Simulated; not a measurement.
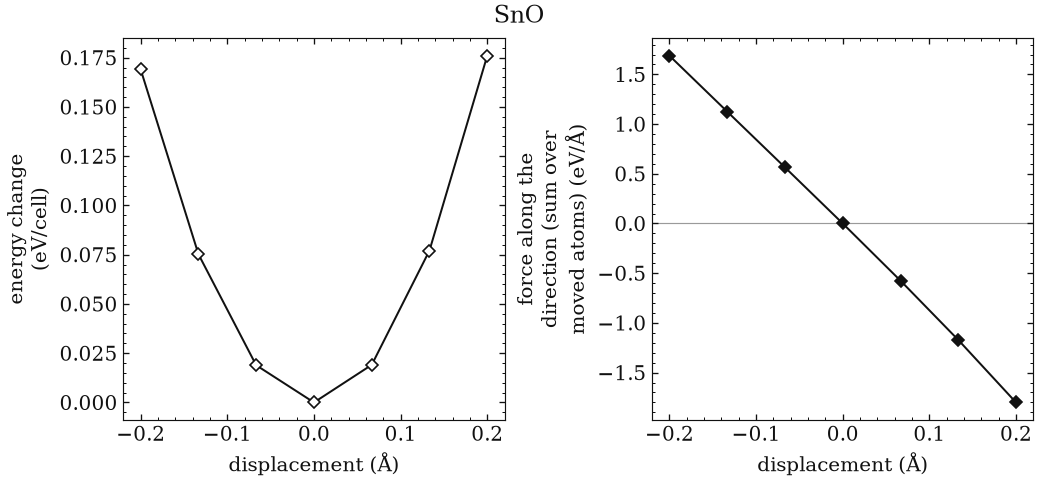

The plot gives the computed energy change and force along the direction (sum over moved atoms) against displacement for SnO, space group Pmn2_1 (No. 31).

Structure:
```yaml
crystal:
  lattice:
    - [3.31561, 0.00000, 0.00000]
    - [0.00000, 5.70499, 0.00000]
    - [0.00000, 0.00000, 3.89416]
  atoms:
    - { symbol: Sn, position: [0.00000, 0.23379, 0.52617] }
    - { symbol: Sn, position: [0.50000, 0.76621, 0.02617] }
    - { symbol: O, position: [0.00000, 0.88536, 0.72383] }
    - { symbol: O, position: [0.50000, 0.11464, 0.22383] }
```

Calculation: one atom of a crystal moved along a line, all else fixed, by plane-wave density functional theory with PAW datasets, free energies less that of the undisturbed cell; scalar-relativistic. Level: PBEsol, no spin polarisation.

wave cutoff 420 eV; k mesh 8×6×8; occupations Gaussian; smearing width 0.05 eV; k shift (0, 0, 0) (mesh steps); start relaxed; moved atom 3; direction (0.7071, −0.7071, 0) (Cartesian unit vector).

**Is the given structure stable along this path?**

Yes: the energy rises on both sides of the starting structure, which is therefore a minimum along this path.

**What does the force along the direction (sum over moved atoms) do across the range?**

It falls from 1.69 eV/Å at displacement −0.2000 Å to −1.80 eV/Å at 0.2000 Å, and changes sign near 0.000 Å.

**What does the calculation give for the harmonic force constant k (E = k x²/2 near the start)?**

8.53 eV/Å².

Run times: 7 of the runs behind this (PBEsol single point; inputs of 4 atoms) needed 11 to 23 s of wall time each (median 22 s), on one thread (processor not recorded). The program was a development build.
